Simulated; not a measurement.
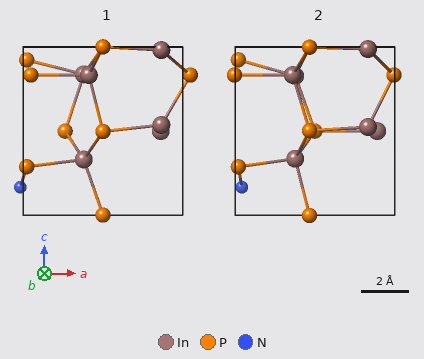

Two geometries of a defect cell of composition In₈P₈N (cell charge −1) (coarse preliminary run), drawn at one scale. One is the start of a relaxation, the other its converged end. A ball-and-stick model of the cell of the calculation (origin shifted), seen along the b axis.

Level of theory: DFT PBE, scalar-relativistic, plane waves, PAW. Set-up: plane-wave cutoff 420 eV; k-point mesh 1 × 1 × 1; occupations gaussian; smearing width 0.01 eV; no spin polarisation; atoms relaxed in a fixed cell; force threshold 0.025 eV/Å; at most 45 steps.

Which geometry has the lower energy?

Answer. Structure 1 is the relaxed one. Case: N interstitial, charge -1, atoms relaxed at the host's cell. The energy falls by 0.824 eV per cell of the calculation in 17 accepted moves (18 points after the start). The largest force component goes from 0.37 to 0.0056 eV/Å. The line search rejected the trial step at point 17 of the run, counted from 0. The largest move is that of a P atom, 1.63 Å along −a. By element the largest moves are P 1.63 Å, N 0.41 Å, In 0.35 Å. The cell stays as it was. Among the contacts that change: In–P 2.702 → 4.140 Å, In–P 4.203 → 2.765 Å, In–P 2.536 → 2.587 Å, In–P 2.642 → 2.606 Å. New bonds form: In–P (4.20 → 2.76 Å). Bonds break: In–P (2.70 → 4.14 Å). Among the angles between lasting bonds that change: P–In–P 125.4° → 86.0°, In–P–N 100.9° → 113.1°, P–In–P 112.4° → 123.1°. Cost: 2.1 min on 4 threads of Intel(R) Xeon(R) Processor @ 2.50GHz (Skylake/Cascade Lake), on a shared host, peak memory 0.54 GiB.

Limits of the set-up: the periodic images lie only 6.9 Å apart, so the values are limited by the cell's size; the cell is charged, on a uniform background, and energies carry no finite-size correction.
